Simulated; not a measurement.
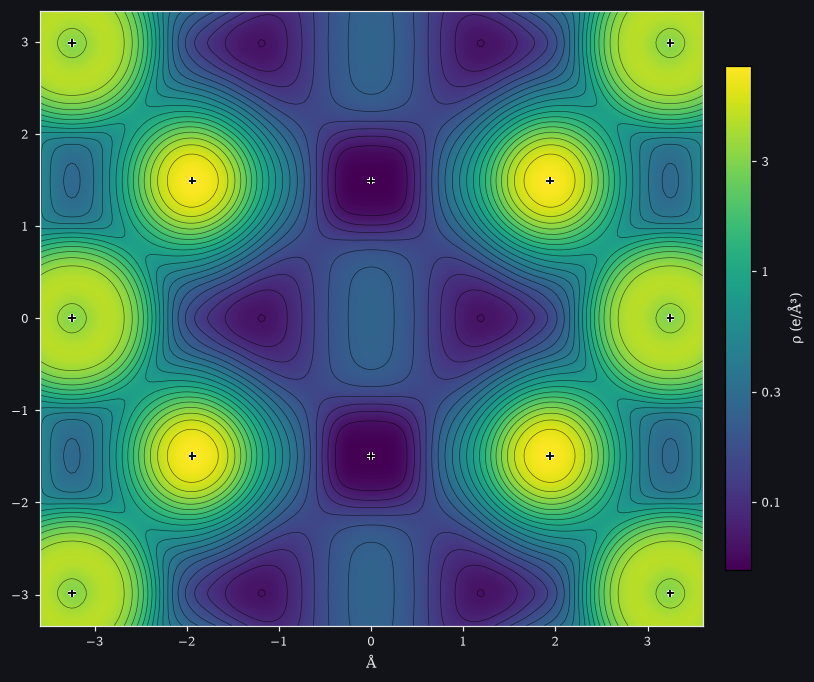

The valence charge density (pseudo) on a plane through atoms (crosses mark nuclei in the plane).

The calculation used DFT, PBE, plane waves, PAW.

Candidates:
A. B2O3, a = 7.81 Å, b = 4.62 Å, c = 4.13 Å, α = 90.00°, β = 90.00°, γ = 90.00°. Space group Cmc2₁; a cell that goes back to a database of computed crystals (as listed there, or changed since), not necessarily the ambient phase; started from the database structure prototype, which need not be the ambient phase; computed pressure about 6 GPa in this cell.
B. TaAlO4, a = 6.38 Å, b = 6.50 Å, c = 2.99 Å, α = 90.00°, β = 90.00°, γ = 90.00°. Space group Cmmm; a cell that goes back to a database of computed crystals (as listed there, or changed since), not necessarily the ambient phase; started from the database structure prototype, which need not be the ambient phase; computed pressure about 7 GPa in this cell.
C. In2GaAs3, a = 4.28 Å, b = 4.28 Å, c = 10.49 Å, α = 90.00°, β = 90.00°, γ = 120.00°. Space group P3m1; started from the ordered alloy on zincblende lattice prototype, which need not be the ambient phase.

Q: Which candidate gave the map?

A: Candidate B: TaAlO4 on the (100) plane of the conventional cell, which holds Ta, Al and O. Al–O (1.94 Å): ρ is about 0.5 e/Å³ halfway. Ta–O (1.99 Å): the density is about 0.91 e/Å³ at the midpoint.

Wall-clock times: PBE band structure (2 runs, 6 to 10 atoms), 4.1 to 11 s each; PBE relaxation (6 atoms), 32 s. They ran on 4 threads of AMD EPYC (Zen 3). Launch command: `dft run input.yaml --threads 4 --pin off --max-ram 6451MiB --backend cpu --events-out ev --progress --plain --runs-dir out`. The times give a sense of scale, and aren't a controlled comparison. The hosts were shared, and the program was a development build.
